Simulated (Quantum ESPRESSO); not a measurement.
Single-point calculation of BaTiO$_{3}$ (part 2 of 2)

BaTiO$_{3}$ (P4mm, 5 atoms in the cell); Kohn-Sham DFT of a periodic cell, PBEsol, GBRV 1.5 PBEsol, no spin polarisation (Quantum ESPRESSO 7.5); cutoff 612.26 eV, 7×7×7 k-mesh, fermi-dirac of 0.05 eV. The structure derives from an entry of the Crystallography Open Database. The volume is scaled by 1.06.

**Output, continued**
```
   -47.0805 -23.4308 -23.4073 -23.3831 -15.2844  -7.0963  -6.5326  -6.4193
    -0.5769  -0.3738  -0.3470   5.8448   6.2367   6.5880   6.8948   7.3159
     7.9842   8.2731   8.4524   8.9382  12.1341  12.2692  12.4876  13.6887
    15.2967  16.1404  16.8270  17.5543

          k = 0.0000 0.2857 0.4266 (  2344 PWs)   bands (ev):

   -47.0803 -23.4431 -23.4067 -23.3826 -15.2607  -7.0391  -6.5005  -6.4244
    -0.5568  -0.4250  -0.3207   5.4952   5.9634   6.2977   6.8364   7.1247
     8.0823   8.1250   8.4170   8.9980  12.1763  12.6779  12.7974  13.7478
    15.8158  16.6846  17.4486  17.8165

          k = 0.0000 0.4286 0.0000 (  2352 PWs)   bands (ev):

   -47.0806 -23.4217 -23.4079 -23.3834 -15.2955  -7.3509  -6.4959  -6.2970
    -0.4165  -0.4149  -0.2462   5.6664   6.7506   6.7762   7.4052   7.6660
     7.6823   7.7931   8.5400   8.6383  11.3916  12.6079  12.6342  13.1551
    14.7790  16.1543  16.4956  17.4233

          k = 0.0000 0.4286 0.1422 (  2349 PWs)   bands (ev):

   -47.0805 -23.4212 -23.4147 -23.3832 -15.2845  -7.2683  -6.4905  -6.3300
    -0.4622  -0.3855  -0.3048   5.6285   6.6171   6.7611   6.7698   7.5334
     7.8285   8.3366   8.3533   8.5099  11.6785  12.6134  12.6627  13.4578
    15.0319  16.3138  16.8401  17.6884

          k = 0.0000 0.4286 0.2844 (  2339 PWs)   bands (ev):

   -47.0803 -23.4300 -23.4202 -23.3825 -15.2595  -7.0651  -6.4990  -6.3969
    -0.5476  -0.4384  -0.3177   5.5269   6.0257   6.2078   6.7892   7.2148
     8.0097   8.1308   8.3856   9.0035  12.2539  12.6257  12.8083  13.7574
    15.7532  16.6971  17.4666  17.7970

          k = 0.0000 0.4286 0.4266 (  2347 PWs)   bands (ev):

   -47.0802 -23.4423 -23.4194 -23.3820 -15.2393  -6.8671  -6.5390  -6.4476
    -0.5975  -0.5494  -0.2611   5.3365   5.6434   5.8656   6.8205   6.9710
     7.7749   8.4067   8.5203   9.2434  12.6316  12.6853  13.0106  13.8369
    16.3539  16.9754  17.2041  18.7438

          k = 0.1429 0.1429 0.0000 (  2357 PWs)   bands (ev):

   -47.0809 -23.4088 -23.3921 -23.3918 -15.3487  -7.2040  -6.5164  -6.4811
    -0.5616  -0.4986  -0.4040   6.6161   6.9006   7.0164   7.7185   7.9229
     8.2848   8.3565   8.9488   8.9608  11.4828  11.6007  11.6901  13.4157
    13.8807  15.0092  15.0314  16.7773

          k = 0.1429 0.1429 0.1422 (  2356 PWs)   bands (ev):

   -47.0808 -23.4158 -23.3918 -23.3915 -15.3344  -7.1686  -6.5307  -6.4713
    -0.5628  -0.5568  -0.3048   6.4413   6.8504   6.8747   7.6182   7.6269
     8.0557   8.5044   8.8306   8.8695  11.6665  11.7792  11.7867  13.8766
    13.9145  15.2726  15.3172  16.8801

          k = 0.1429 0.1429 0.2844 (  2340 PWs)   bands (ev):

   -47.0806 -23.4313 -23.3910 -23.3908 -15.3021  -7.1334  -6.5114  -6.4491
    -0.5664  -0.5387  -0.2366   5.9783   6.5559   6.7969   7.1895   7.3068
     7.8815   8.4960   8.6734   8.6762  11.7484  12.2572  12.2819  13.8666
    14.7630  15.8675  16.1269  17.3561

          k = 0.1429 0.1429 0.4266 (  2341 PWs)   bands (ev):

   -47.0805 -23.4437 -23.3904 -23.3903 -15.2758  -7.1524  -6.4409  -6.4310
    -0.5703  -0.4257  -0.2868   5.5512   6.4146   6.7208   6.7912   7.1631
     7.9951   8.3930   8.4551   8.5317  11.7900  12.6698  12.6943  13.8536
    15.2818  16.4678  16.9071  17.9243

          k = 0.1429 0.2857 0.0000 (  2346 PWs)   bands (ev):

   -47.0807 -23.4086 -23.4078 -23.3912 -15.3130  -7.2221  -6.4936  -6.4273
    -0.5333  -0.4382  -0.3220   6.0788   6.7135   6.9233   7.2159   7.6128
     7.8978   8.2775   8.6637   8.8034  11.5700  12.1524  12.2152  13.4719
    14.6134  15.6884  15.9157  17.5623

          k = 0.1429 0.2857 0.1422 (  2342 PWs)   bands (ev):

   -47.0806 -23.4150 -23.4078 -23.3909 -15.3007  -7.1584  -6.4967  -6.4349
    -0.5620  -0.5453  -0.2388   5.9994   6.5930   6.7983   7.2069   7.3082
     7.7696   8.4879   8.6304   8.7263  11.8052  12.2224  12.2582  13.8936
    14.7186  15.8966  16.1136  17.3469

          k = 0.1429 0.2857 0.2844 (  2342 PWs)   bands (ev):

   -47.0804 -23.4304 -23.4070 -23.3902 -15.2727  -7.0290  -6.5149  -6.4219
    -0.6361  -0.5980  -0.2352   5.7888   6.2477   6.5390   6.8950   7.2095
     7.5279   8.4552   8.6509   8.8903  12.2488  12.3487  12.5285  14.2616
    15.2852  16.3379  16.8009  17.3358

          k = 0.1429 0.2857 0.4266 (  2338 PWs)   bands (ev):

   -47.0803 -23.4427 -23.4063 -23.3897 -15.2500  -6.9581  -6.4914  -6.4110
    -0.6776  -0.5651  -0.3297   5.4872   6.0210   6.3276   6.7650   7.0700
     7.5924   8.4205   8.5666   8.9808  12.3176  12.7216  12.8354  14.3071
    15.8140  16.8485  17.3108  17.5487

          k = 0.1429 0.4286 0.0000 (  2343 PWs)   bands (ev):

   -47.0805 -23.4212 -23.4076 -23.3906 -15.2840  -7.2734  -6.4824  -6.3309
    -0.4702  -0.3842  -0.3044   5.6254   6.6308   6.7926   6.8091   7.4516
     7.7958   8.1574   8.4930   8.6174  11.6060  12.6257  12.6543  13.4630
    15.0527  16.3268  16.8265  17.6907

          k = 0.1429 0.4286 0.1422 (  2338 PWs)   bands (ev):

   -47.0804 -23.4208 -23.4144 -23.3903 -15.2732  -7.1906  -6.4738  -6.3527
    -0.5640  -0.4364  -0.2902   5.5945   6.4937   6.7155   6.7489   7.1640
     7.8496   8.3973   8.4629   8.5185  11.8469  12.6567  12.6861  13.8741
    15.1895  16.5025  16.9154  17.9026

          k = 0.1429 0.4286 0.2844 (  2337 PWs)   bands (ev):

   -47.0802 -23.4297 -23.4198 -23.3896 -15.2489  -6.9871  -6.4752  -6.3949
    -0.6655  -0.5822  -0.3276   5.5121   6.1006   6.2439   6.7492   7.1031
     7.5287   8.4135   8.5665   8.9818  12.3524  12.7016  12.8441  14.3190
    15.7556  16.8584  17.3316  17.5020

          k = 0.1429 0.4286 0.4266 (  2346 PWs)   bands (ev):

   -47.0801 -23.4419 -23.4191 -23.3891 -15.2291  -6.7863  -6.5131  -6.4253
    -0.7033  -0.6794  -0.4103   5.3332   5.8190   5.9433   6.8067   6.9926
     7.3457   8.5602   8.6587   9.2468  12.7260  12.7557  13.0487  14.4032
    16.3338  16.8487  17.3437  18.0095

          k = 0.2857 0.2857 0.0000 (  2334 PWs)   bands (ev):

   -47.0805 -23.4081 -23.4071 -23.4069 -15.2825  -7.1283  -6.4761  -6.4373
    -0.5861  -0.3866  -0.3385   5.8445   6.3350   6.5521   6.9165   7.3382
     7.7746   8.3780   8.3967   9.0051  12.0803  12.2428  12.4898  13.6933
    15.3036  16.1693  16.8106  17.5468

          k = 0.2857 0.2857 0.1422 (  2340 PWs)   bands (ev):

   -47.0804 -23.4144 -23.4071 -23.4067 -15.2714  -7.0549  -6.4577  -6.4488
    -0.6441  -0.5975  -0.2368   5.7898   6.3302   6.5102   6.9088   7.2211
     7.4389   8.4558   8.5811   8.9651  12.2364  12.3411  12.5270  14.2385
    15.2931  16.3567  16.7926  17.3306

          k = 0.2857 0.2857 0.2844 (  2344 PWs)   bands (ev):

   -47.0802 -23.4296 -23.4063 -23.4060 -15.2463  -6.8895  -6.4712  -6.4153
    -0.7742  -0.7631  -0.3180   5.6874   6.2601   6.3210   6.7135   7.0727
     7.0748   8.7334   8.7596   8.9625  12.5693  12.6148  12.6403  15.2411
    15.2588  16.8191  16.8390  17.1065

          k = 0.2857 0.2857 0.4266 (  2360 PWs)   bands (ev):

   -47.0800 -23.4418 -23.4057 -23.4055 -15.2259  -6.7660  -6.4759  -6.3803
    -0.8783  -0.7728  -0.5047   5.4448   6.0817   6.3160   6.4520   7.0120
     7.1705   8.7405   8.8883   9.0316  12.6638  12.9054  12.9241  15.2151
    15.8651  16.9986  17.0311  17.1884

          k = 0.2857 0.4286 0.0000 (  2341 PWs)   bands (ev):

   -47.0803 -23.4202 -23.4072 -23.4063 -15.2577  -7.0887  -6.4638  -6.4014
    -0.5622  -0.4455  -0.3151   5.5205   6.0851   6.2103   6.8414   7.1825
     7.8826   8.1500   8.3761   9.0734  12.1712  12.6435  12.8062  13.7204
    15.7948  16.7213  17.4751  17.7658

          k = 0.2857 0.4286 0.1422 (  2341 PWs)   bands (ev):

   -47.0802 -23.4198 -23.4137 -23.4062 -15.2476  -7.0061  -6.4459  -6.4002
    -0.6765  -0.5825  -0.3290   5.5081   6.1421   6.2506   6.7795   7.0806
     7.5047   8.3841   8.4998   9.0564  12.3246  12.7182  12.8393  14.2625
    15.7958  16.8715  17.3574  17.4821

          k = 0.2857 0.4286 0.2844 (  2357 PWs)   bands (ev):

   -47.0800 -23.4290 -23.4190 -23.4055 -15.2248  -6.8046  -6.4225  -6.3913
    -0.8711  -0.7880  -0.5030   5.4619   6.1439   6.2937   6.4289   7.0112
     7.1345   8.6734   8.9015   9.0714  12.6738  12.9021  12.9331  15.1920
    15.8612  16.9399  17.0451  17.2116

          k = 0.2857 0.4286 0.4266 (  2343 PWs)   bands (ev):

   -47.0799 -23.4411 -23.4183 -23.4050 -15.2062  -6.6014  -6.4492  -6.3744
    -0.9491  -0.9213  -0.7311   5.2920   5.8524   6.2873   6.4661   7.0064
     7.0455   8.9208   9.0000   9.2629  12.9659  12.9852  13.1361  15.4134
    16.2080  16.5754  16.8731  17.0356

          k = 0.4286 0.4286 0.0000 (  2340 PWs)   bands (ev):

   -47.0801 -23.4194 -23.4193 -23.4064 -15.2364  -6.9264  -6.4702  -6.4460
    -0.6083  -0.5665  -0.2610   5.3347   5.7009   5.8669   6.8933   6.9539
     7.7245   8.3455   8.4462   9.3202  12.6311  12.6653  13.0197  13.7507
    16.3800  16.9734  17.2420  18.7507

          k = 0.4286 0.4286 0.1422 (  2350 PWs)   bands (ev):

   -47.0800 -23.4191 -23.4190 -23.4132 -15.2268  -6.8443  -6.4449  -6.4265
    -0.7102  -0.6942  -0.4097   5.3333   5.8690   5.9492   6.8763   6.9776
     7.2832   8.4983   8.5849   9.3247  12.7350  12.7596  13.0550  14.3045
    16.3739  16.8565  17.3756  17.9828

          k = 0.4286 0.4286 0.2844 (  2346 PWs)   bands (ev):

   -47.0798 -23.4283 -23.4183 -23.4182 -15.2052  -6.6489  -6.3862  -6.3857
    -0.9474  -0.9325  -0.7300   5.2952   5.8745   6.2856   6.4869   7.0012
     7.0213   8.8826   8.9350   9.3386  12.9811  12.9895  13.1373  15.3168
    16.3285  16.6302  16.8537  16.9209

          k = 0.4286 0.4286 0.4266 (  2348 PWs)   bands (ev):

   -47.0797 -23.4404 -23.4176 -23.4176 -15.1877  -6.4663  -6.3704  -6.3371
    -1.1054  -1.0961  -1.0035   5.1456   5.8523   5.8793   6.8455   7.0001
     7.0197   9.2271   9.2559   9.3470  13.1971  13.2072  13.2152  15.7883
    16.0166  16.1763  16.4941  16.6960

     the Fermi energy is    10.2767 ev

!    total energy              =    -286.72473533 Ry
     estimated scf accuracy    <          4.8E-11 Ry
     smearing contrib. (-TS)   =      -0.00000000 Ry
     internal energy E=F+TS    =    -286.72473533 Ry

     The total energy is F=E-TS. E is the sum of the following terms:
     one-electron contribution =     -77.95356939 Ry
     hartree contribution      =      61.32368281 Ry
     xc contribution           =     -67.07664821 Ry
     ewald contribution        =    -203.01820054 Ry

     convergence has been achieved in  12 iterations

     negative rho (up, down):  8.994E-02 0.000E+00

     Forces acting on atoms (cartesian axes, Ry/au):

     atom    1 type  1   force =     0.00000000    0.00000000   -0.00021712
     atom    2 type  2   force =     0.00000000    0.00000000   -0.01630656
     atom    3 type  3   force =     0.00000000    0.00000000   -0.00493664
     atom    4 type  3   force =     0.00000000    0.00000000   -0.00493664
     atom    5 type  3   force =     0.00000000    0.00000000    0.02639697

     Total force =     0.031804     Total SCF correction =     0.000003

     Computing stress (Cartesian axis) and pressure

     negative rho (up, down):  8.994E-02 0.000E+00
          total   stress  (Ry/bohr**3)                   (kbar)     P=     -112.52
  -0.00078041   0.00000000   0.00000000         -114.80        0.00        0.00
   0.00000000  -0.00078041   0.00000000            0.00     -114.80        0.00
   0.00000000   0.00000000  -0.00073387            0.00        0.00     -107.96

=------------------------------------------------------------------------------=
   JOB DONE.
=------------------------------------------------------------------------------=
```

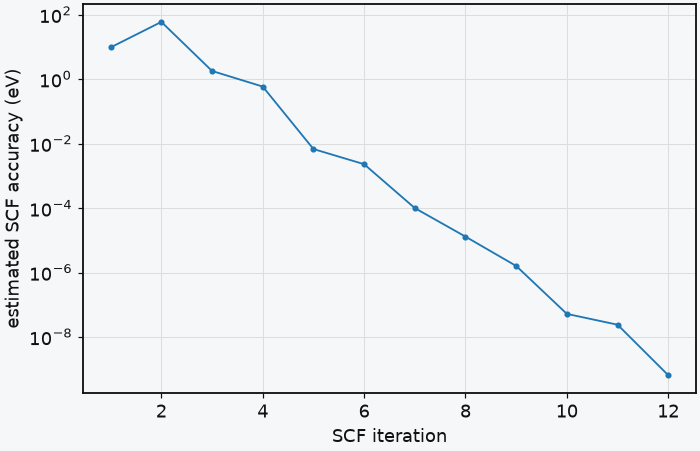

Figure 1. Convergence of the self-consistent field: estimated SCF accuracy against the iteration. The field takes 12 iterations in all.

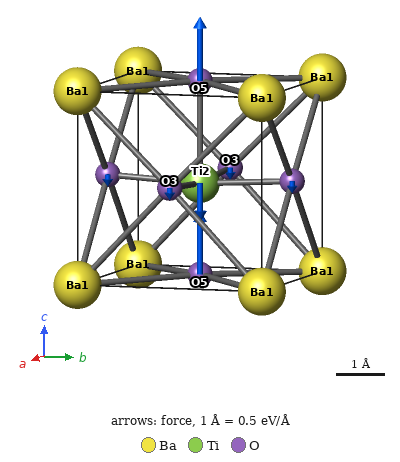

Figure 2. Forces on the atoms as blue arrows (ball-and-stick view of the cell of the calculation, seen slightly off an axis; atoms are numbered from 1 in the order of the input); the smallest are left out. The largest act on O5 (0.68 eV/Å); Ti2 (0.42 eV/Å). The geometry is not a stationary point of this energy.

The run was set up as follows.

**The input**
```
&CONTROL
  calculation = 'scf'
  prefix = 'pwscf'
  outdir = './tmp'
  pseudo_dir = './pseudo'
  tprnfor = .true.
  tstress = .true.
  disk_io = 'nowf'
/
&SYSTEM
  ibrav = 0
  nat = 5
  ntyp = 3
  ecutwfc = 45
  ecutrho = 360
  nbnd = 28
  occupations = 'smearing'
  smearing = 'fd'
  degauss = 0.00367493
/
&ELECTRONS
  conv_thr = 1d-09
  electron_maxstep = 120
  mixing_beta = 0.5
/
ATOMIC_SPECIES
Ba   137.3270 ba_pbesol_v1.uspp.F.UPF
Ti    47.8670 ti_pbesol_v1.4.uspp.F.UPF
O     15.9990 o_pbesol_v1.2.uspp.F.UPF
CELL_PARAMETERS angstrom
   4.0782473671    0.0000000000    0.0000000000
   0.0000000000    4.0782473671    0.0000000000
   0.0000000000    0.0000000000    4.0968043205
ATOMIC_POSITIONS crystal
Ba     0.0000000000    0.0000000000    0.0000000000
Ti     0.5000000000    0.5000000000    0.4900000000
O      0.0000000000    0.5000000000    0.5170000000
O      0.5000000000    0.0000000000    0.5170000000
O      0.5000000000    0.5000000000    0.0190000000
K_POINTS automatic
7 7 7 0 0 0
```

Run as:
```bash
OMP_NUM_THREADS=1 mpirun -n 2 pw.x -nk 2 -in pw.in > pw.out
```

**Summary**

| quantity | value |
| --- | --- |
| outcome | converged |
| space group (tolerance 0.01 Å) | P4mm (99) |
| electrons treated | 40 |
| free energy | −3901.0888 eV |
| Fermi energy | 10.277 eV |
| gap on the k-point mesh | 1.75 eV |
| pressure | −11.25 GPa |
| largest force (length of the vector) | 0.679 eV/Å |
| hardware | 2 threads of Arm Neoverse V1, 24 GiB of memory available, shared host |
| wall time | 37 s (CPU time 74 s) |
| peak memory | 0.5 GiB |

**Remarks**

Notes on the run: negative rho. The cell is under a tension of 11.3 GPa at this level, so it is not at its volume of zero pressure.
